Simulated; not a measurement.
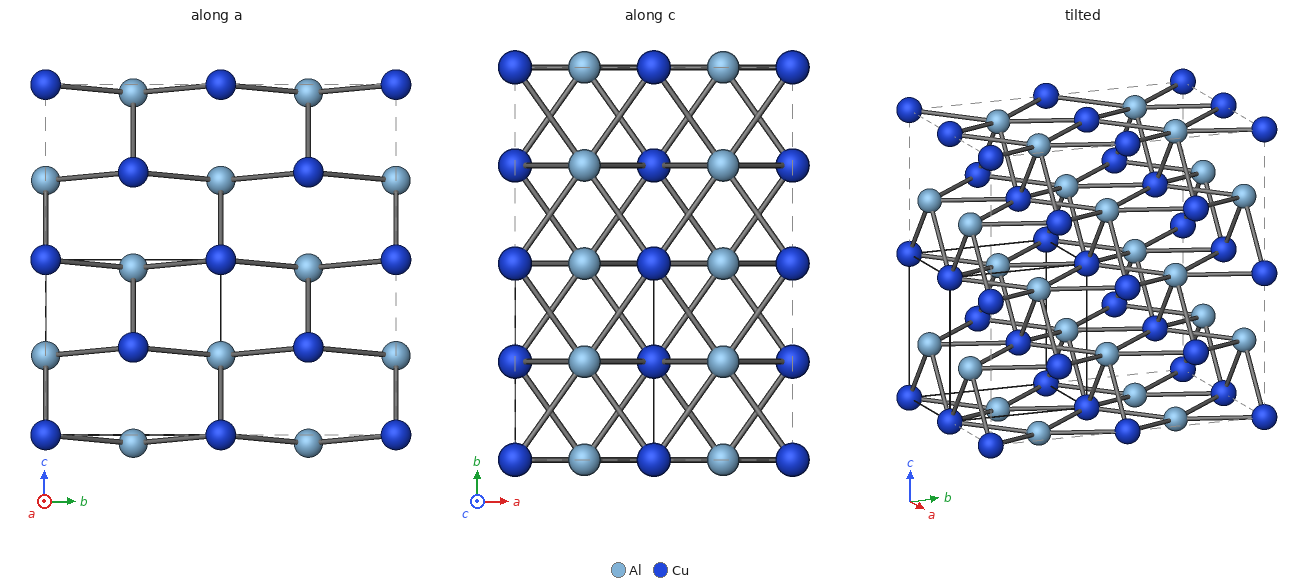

Structure drawing (ball-and-stick), viewed along the a axis, along the c axis and slightly off an axis. The picture spans 2×2×2 cells, one conventional unit cell being drawn with solid lines. Cell: a = 2.998 Å, b = 4.239 Å, c = 4.239 Å, α = 90.00°, β = 90.00°, γ = 90.00°.

- Its composition is AlCu.
- Space group Amm2 (No. 38), lattice base-centred orthorhombic.
- Cell content: 2 Al, 2 Cu, that is 2 formula units.
- Within bonding distance, the neighbour counts come to Al 6 and Cu 6. Some metal-metal contacts may not be counted.

Provenance: a structure listed in the Materials Project. The cell was then strained or its atoms displaced on purpose. An electronic-structure calculation with the program was run on it.

At this level of theory the cell isn't at rest (force components up to 0.6 eV/Å), so its distances can differ from those at equilibrium, the more so the softer the solid.

Timing: the r2SCAN single point behind this (2 atoms in its input) took 80 s on one thread of Arm Neoverse V1, with a peak memory of 0.67 GiB. The host was shared, and the program was a development build.
